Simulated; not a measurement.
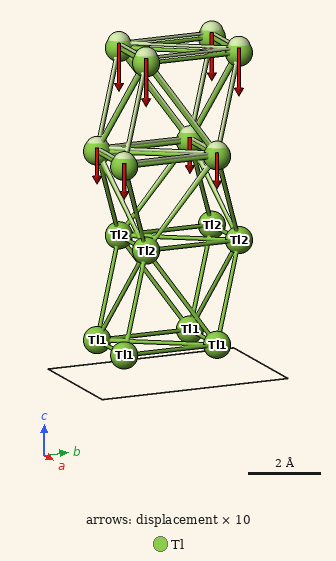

This is a constrained relaxation of a slab of composition Tl (cut from the P6_3/mmc phase). The starting structure is drawn faded, the final one solid; red arrows show the displacements, magnified 10 times.

Style: ball-and-stick. Shown: the 2 × 2 repeat of the cell, outlined in the plane, without the vacuum, slightly off an axis.

Case: clean slab, lower half held. The slab is the (0 0 1) face of Tl. 2 atoms are held fixed.

Computed with DFT PBEsol, scalar-relativistic, plane waves, PAW.

The input:
```yaml
crystal:
  lattice:
    - [3.5018737145, 0.0, 0.0]
    - [-1.7509368573, 3.0327115976, 0.0]
    - [0.0, 0.0, 25.0910023388]
  atoms:
    - { symbol: Tl, position: [0.6666666667, 0.3333333333, 0.3387668569] }
    - { symbol: Tl, position: [0.3333333333, 0.6666666667, 0.446255619] }
    - { symbol: Tl, position: [0.6666666667, 0.3333333333, 0.553744381] }
    - { symbol: Tl, position: [0.3333333333, 0.6666666667, 0.6612331431] }
basis:
  ecutwfc: 420
kpoints:
  mp_grid: { grid: [9, 9, 1] }
hamiltonian:
  xc: pbesol
scf:
  occupations: { method: gaussian, width: 0.1 }
output:
  forces: true
  eigenvalues: true
relax:
  adjacent_minimum: "off"
  f_tol: 0.03
  max_steps: 70
  constraints: [{ sites: [0, 1] }]
efield:
  axis: 3
  dipole_correction: true
```

Describe the change and its energy.

The energy falls by 11.1 meV per cell of the calculation in 2 geometry steps. The largest force component left free by the constraints goes from 0.12 to 0.0028 eV/Å. Tl4 moves most: 0.14 Å along the normal (−c). The lattice vectors keep their values. Near-neighbour distances that change, for instance: Tl2–Tl3 3.371 → 3.288 Å, Tl3–Tl4 3.371 → 3.344 Å. The run took about 30 core-seconds on a shared host.
